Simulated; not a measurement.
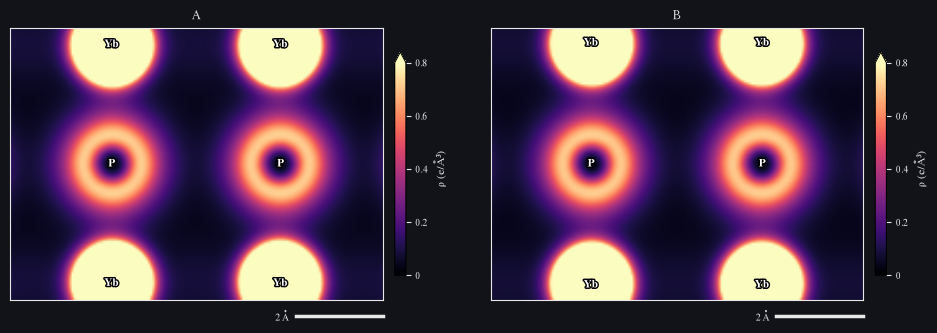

YbP. The valence electron density of two cells that differ in size, on the (101̄) plane of each (indices in the axes of the calculation cell), at one length scale and on one colour scale; one has 21.0 and the other 21.8 Å³ an atom.

The calculation used Kohn-Sham DFT of a periodic cell, BHLYP, built-in PAW.

The density is the valence pseudo-density of a PAW calculation; it isn't the true density close to the nuclei.

The larger cell:

```
Yb P
1.0
     0.00000    2.79413    2.79413
     2.79413    0.00000    2.79413
     2.79413    2.79413    0.00000
Yb P
1 1
Direct
  0.50000 0.50000 0.50000
  0.00000 0.00000 0.00000
```

The smaller cell: a = 3.899 Å, b = 3.899 Å, c = 3.899 Å, α = 60.00°, β = 60.00°, γ = 60.00°.

**Which panel shows the smaller cell, and what does the compression change?**

Panel A is the smaller cell, by 4 % in volume. From the larger cell to the smaller, Yb–P goes from 2.79 to 2.76 Å, and the density at its midpoint from 0.26 to 0.27 e/Å³; the pressure goes from 10 to 14 GPa.

Time and hardware: two timed runs behind this (BHLYP single point; inputs of 2 atoms) took 29 s of wall time each, on 2 threads of AMD EPYC 7B13 (Zen 3). The hosts were shared with other jobs. The program was a development build.
